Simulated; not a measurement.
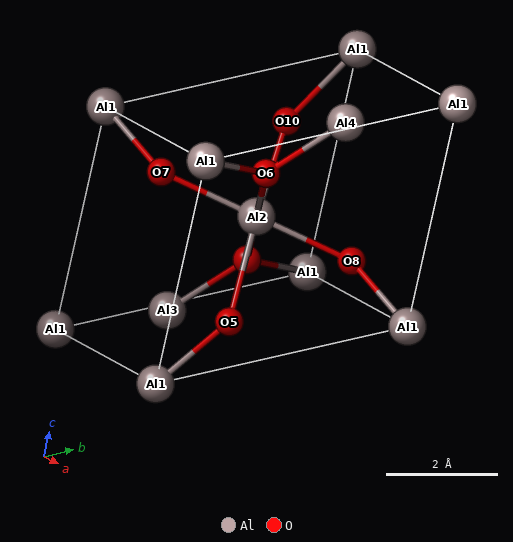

Fig. 1: The input geometry of run A (ball-and-stick view of the cell of the calculation, set on other vectors, seen slightly off an axis; atoms are numbered from 1 in the order of the input). An atom can appear more than once, as a periodic image. Near neighbours in the periodic cell (some may lie outside the picture): Al has 6 O at 1.76 to 2.04 Å; O has 4 Al at 1.76 to 2.04 Å.

# Two runs on Al$_{2}$O$_{3}$

System: Al$_{2}$O$_{3}$ (P1, 10 atoms in the cell).
Method of run A: DFT LDA, scalar-relativistic, plane waves, PAW, no spin polarisation.

The structure derives from a Materials Project entry. Text and figures count atoms from 1; the logs count them from 0 in places.

**Input file, run A**
```yaml
crystal:
  lattice:
    - [2.3856645402, 1.3773640645, 4.430900168]
    - [-2.3856645402, 1.3773640645, 4.430900168]
    - [0.0, -2.754728129, 4.430900168]
  atoms:
    - { symbol: Al, position: [0.0, 0.0, 0.0] }
    - { symbol: Al, position: [0.5, 0.5, 0.5] }
    - { symbol: Al, position: [0.6936681845, 0.6936681845, 0.6936681845] }
    - { symbol: Al, position: [0.3063318155, 0.3063318155, 0.3063318155] }
    - { symbol: O, position: [0.3804729369, 0.0936370521, 0.7058080588] }
    - { symbol: O, position: [0.8913170962, 0.2791460895, 0.6044812114] }
    - { symbol: O, position: [0.2791460895, 0.6044812114, 0.8913170962] }
    - { symbol: O, position: [0.7208539105, 0.3955187886, 0.1086829038] }
    - { symbol: O, position: [0.1086829038, 0.7208539105, 0.3955187886] }
    - { symbol: O, position: [0.6044812114, 0.8913170962, 0.2791460895] }
basis:
  ecutwfc: 420
kpoints:
  mp_grid: { grid: [6, 6, 6] }
hamiltonian:
  xc: lda
scf:
  occupations: { method: gaussian, width: 0.05 }
output:
  forces: true
  stress: true
  eigenvalues: true
```

Command:
```bash
dft run input.yaml --threads 2 --pin off --max-ram 5120MiB --backend cpu --events-out ev --progress --plain --runs-dir out
```

Hardware: 2 threads of AMD EPYC (Zen 3), 32 GiB of memory available, shared host.

**Output, shortened to warnings, some set-up lines, iterations and results (run A)**
```
Basis set: ecut = 420 eV, 1689 PW (Γ)
Symmetry: 1 space group operations
k-points: 112 of 216 (time reversal used)
Initial density: superposition of atomic densities (neutral atoms: chi_scale 0, normalization atom), corrected by the library's trained network
[...]
SCF iter   1: F=—  HF=-5398.772964 eV  |F-HF|=—  |Δ(HF+E_count)|=         —  Δρ=1.66e-2  dr2=2.07e-1  ethr=1.77e-3  ⟨swp⟩=7.3  Hψ=20889  notcnv=0  defer=52
SCF iter   2: F=—  HF=-5398.709730 eV  |F-HF|=—  |Δ(HF+E_count)|=   6.32e-2  Δρ=3.88e-3  dr2=5.74e-3  ethr=4.32e-4  ⟨swp⟩=2.5  Hψ=7421  notcnv=0  defer=436
SCF iter   3: F=—  HF=-5398.708153 eV  |F-HF|=—  |Δ(HF+E_count)|=   1.58e-3  Δρ=1.89e-3  dr2=1.79e-3  ethr=1.20e-5  ⟨swp⟩=2.2  Hψ=4830  notcnv=0  defer=324
SCF iter   4: F=—  HF=-5398.707551 eV  |F-HF|=—  |Δ(HF+E_count)|=   6.02e-4  Δρ=1.95e-4  dr2=2.86e-5  ethr=3.72e-6  ⟨swp⟩=2.0  Hψ=5757  notcnv=0  defer=324
SCF iter   5: F=—  HF=-5398.707552 eV  |F-HF|=—  |Δ(HF+E_count)|=   1.78e-6  Δρ=1.33e-4  dr2=1.09e-5  ethr=5.95e-8  ⟨swp⟩=2.0  Hψ=5983  notcnv=0  defer=324
SCF iter   6: F=—  HF=-5398.707550 eV  |F-HF|=—  |Δ(HF+E_count)|=   2.03e-6  Δρ=1.93e-5  dr2=2.56e-7  ethr=2.27e-8  ⟨swp⟩=2.0  Hψ=5598  notcnv=0  defer=324
SCF iter   7: F=-5398.707550 eV  HF=-5398.707550 eV  |F-HF|=4.73e-9  |Δ(HF+E_count)|=   1.14e-8  Δρ=5.03e-6  dr2=2.32e-8  ethr=2.08e-10  ⟨swp⟩=11.3  Hψ=16910  notcnv=0
SCF 1 converged in 7 iterations: F = -5398.707550 eV  dr2 = 2.32e-8
SCF converged after 7 iterations
Free energy (F): -5398.707550 eV
Harris-Foulkes:  -5398.707550 eV  (|F-HF|=4.73e-9)
Internal energy: -5398.707550 eV  (E = F + TS)
E sigma→0 (E₀):  -5398.707550 eV
Fermi energy:    9.953791 eV
--- Per-component energies (eV) ---
  E_band       = 26.753850
  E_kinetic    = 1182.357850
  E_local      = -2166.337567  (includes V_loc(G=0)·N_el)
  E_nonlocal   = 340.018362
  E_hartree    = 803.572600
  E_xc         = -605.402521
  E_vxc        = -693.606194  (∫ρ·V_xc dr)
  E_paw        = -2661.417090  (= ΣΔE_a)
  E_vpaw       = -242.841801  (= ΣTr[D̂ρ^β])
  E_aug_tail   = 0.015467  (compensation charges beyond the density's cutoff)
  E_ewald      = -2292.319046
  E_core_change = 0.804395  (= ΣΔE_core)
  E_smearing   = -0.000000  (= −TS)
  E_closure    = -0.000000  (closes the sum)
  Σ components = -5398.707550   (vs F -5398.707550, Δ=0.00e0)
--- Forces (eV/Å), atoms counted from 1 ---
  atom   1  Al    -0.21518611    -0.49813258    -0.69993201
  atom   2  Al    -0.05273268     0.07248139     0.09002816
  atom   3  Al     0.67412488    -0.05352043    -0.61586283
  atom   4  Al    -0.05557555     0.15410309    -0.55778387
  atom   5  O     -0.56737361     0.54628189     3.33508327
  atom   6  O     -0.59461190    -0.14928342    -0.64667424
  atom   7  O      0.44897628    -0.39341856    -0.65098306
  atom   8  O     -0.00780382    -0.07353162     0.14447156
  atom   9  O      0.03079261    -0.04394181     0.15073041
  atom  10  O      0.33938767     0.43895940    -0.54908244
  max |Σ_I F_I| component: 5.05e-6 eV/Å
--- Stress (GPa, compression-positive) ---
        4.040318       0.429570      -0.577811
        0.429571       2.063706      -0.063974
       -0.577813      -0.063973       4.484658
  P = ⅓ Tr σ = 3.5296 GPa (35.296 kbar)
```

Run B used a changed input.

**The two runs side by side**

| quantity | run A | run B |
| --- | --- | --- |
| outcome | converged | converged |
| free energy per atom (eV) | −539.8708 | −539.8898 |
| gap on the mesh (eV) | 6.05 | 6.05 |
| pressure (GPa) | 3.53 | −1.10 |
| largest force (eV/Å) | 3.427 | 2.229 |
| SCF iterations | 7 | 7 |
| irreducible k-points | 112 | 112 |
| plane waves at Γ | 1689 | 1689 |
| wall time (shared host) | 13 s | 12 s |

Which change of the input explains these differences?

The change (lines with − go, lines with + come):
```diff
-    - { symbol: O, position: [0.3804729369, 0.0936370521, 0.7058080588] }
+    - { symbol: O, position: [0.4055468487, 0.1187109639, 0.7308819706] }
```

With the same functional and potentials, run B lies 19.0 meV per atom lower. The pressure goes from 3.53 to −1.10 GPa. The largest force goes from 3.427 to 2.229 eV/Å. The number of SCF iterations is the same.

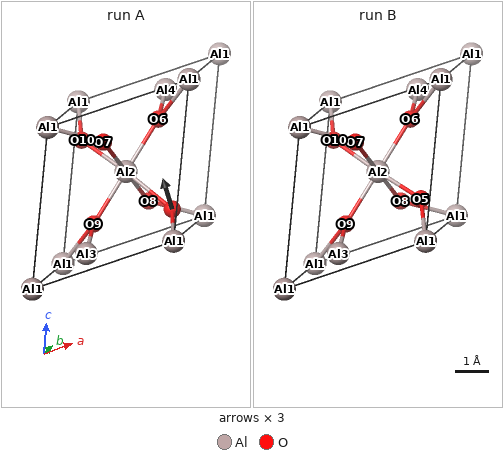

Fig. 2: The two input geometries at one scale (ball-and-stick view of the cell of the calculation, set on other vectors, seen slightly off an axis). The black arrows on the first give the shifts of the atoms relative to the cell, magnified 3 times. The atom that moves furthest is O5 (0.33 Å). Al stays in place. The lattice vectors keep their values. Among the contacts that change: Al4–O5 1.863 → 2.087 Å, Al2–O5 2.036 → 1.820 Å, Al1–O5 1.802 → 1.972 Å, Al3–O5 1.759 → 1.870 Å.

**Output, shortened to warnings, some set-up lines, iterations and results (run B)**
```
Basis set: ecut = 420 eV, 1689 PW (Γ)
Symmetry: 1 space group operations
k-points: 112 of 216 (time reversal used)
Initial density: superposition of atomic densities (neutral atoms: chi_scale 0, normalization atom), corrected by the library's trained network
[...]
SCF iter   1: F=—  HF=-5398.964759 eV  |F-HF|=—  |Δ(HF+E_count)|=         —  Δρ=1.68e-2  dr2=2.13e-1  ethr=1.77e-3  ⟨swp⟩=7.5  Hψ=20810  notcnv=0  defer=34
SCF iter   2: F=—  HF=-5398.900025 eV  |F-HF|=—  |Δ(HF+E_count)|=   6.47e-2  Δρ=3.92e-3  dr2=5.70e-3  ethr=4.44e-4  ⟨swp⟩=2.6  Hψ=7622  notcnv=0  defer=368
SCF iter   3: F=—  HF=-5398.898391 eV  |F-HF|=—  |Δ(HF+E_count)|=   1.63e-3  Δρ=1.90e-3  dr2=1.82e-3  ethr=1.19e-5  ⟨swp⟩=2.1  Hψ=4846  notcnv=0  defer=256
SCF iter   4: F=—  HF=-5398.897761 eV  |F-HF|=—  |Δ(HF+E_count)|=   6.30e-4  Δρ=1.76e-4  dr2=2.30e-5  ethr=3.79e-6  ⟨swp⟩=2.0  Hψ=5676  notcnv=0  defer=256
SCF iter   5: F=—  HF=-5398.897764 eV  |F-HF|=—  |Δ(HF+E_count)|=   2.68e-6  Δρ=1.45e-4  dr2=1.31e-5  ethr=4.80e-8  ⟨swp⟩=2.0  Hψ=5682  notcnv=0  defer=256
SCF iter   6: F=—  HF=-5398.897761 eV  |F-HF|=—  |Δ(HF+E_count)|=   3.06e-6  Δρ=2.10e-5  dr2=2.61e-7  ethr=2.73e-8  ⟨swp⟩=2.0  Hψ=5473  notcnv=0  defer=256
SCF iter   7: F=-5398.897761 eV  HF=-5398.897761 eV  |F-HF|=2.57e-9  |Δ(HF+E_count)|=   5.52e-9  Δρ=4.15e-6  dr2=1.87e-8  ethr=2.08e-10  ⟨swp⟩=10.3  Hψ=16811  notcnv=0
SCF 1 converged in 7 iterations: F = -5398.897761 eV  dr2 = 1.87e-8
SCF converged after 7 iterations
Free energy (F): -5398.897761 eV
Harris-Foulkes:  -5398.897761 eV  (|F-HF|=2.57e-9)
Internal energy: -5398.897761 eV  (E = F + TS)
E sigma→0 (E₀):  -5398.897761 eV
Fermi energy:    9.957133 eV
--- Per-component energies (eV) ---
  E_band       = 28.465574
  E_kinetic    = 1178.227043
  E_local      = -2100.388383  (includes V_loc(G=0)·N_el)
  E_nonlocal   = 339.138445
  E_hartree    = 772.934965
  E_xc         = -604.542019
  E_vxc        = -692.535528  (∫ρ·V_xc dr)
  E_paw        = -2660.502621  (= ΣΔE_a)
  E_vpaw       = -241.863086  (= ΣTr[D̂ρ^β])
  E_aug_tail   = 0.015407  (compensation charges beyond the density's cutoff)
  E_ewald      = -2324.584992
  E_core_change = 0.804395  (= ΣΔE_core)
  E_smearing   = -0.000000  (= −TS)
  E_closure    = -0.000000  (closes the sum)
  Σ components = -5398.897761   (vs F -5398.897761, Δ=0.00e0)
--- Forces (eV/Å), atoms counted from 1 ---
  atom   1  Al     0.03615065     0.12478506     0.33740696
  atom   2  Al    -0.10769964     0.22166630     0.17279251
  atom   3  Al    -0.34007828     0.03245512     0.42699940
  atom   4  Al    -0.07017120     0.09375013     0.14971030
  atom   5  O      0.59178890    -0.62858330    -2.05485640
  atom   6  O      0.33601470     0.11652151     0.42193458
  atom   7  O     -0.28269524     0.19658043     0.41802646
  atom   8  O      0.00350278     0.02967011    -0.09854077
  atom   9  O     -0.00719263     0.03956828    -0.09579627
  atom  10  O     -0.15961812    -0.22641493     0.32233223
  max |Σ_I F_I| component: 8.99e-6 eV/Å
--- Stress (GPa, compression-positive) ---
       -1.491286      -0.517718       0.558133
       -0.517717       0.418596       0.390675
        0.558131       0.390676      -2.230998
  P = ⅓ Tr σ = -1.1012 GPa (-11.012 kbar)
```
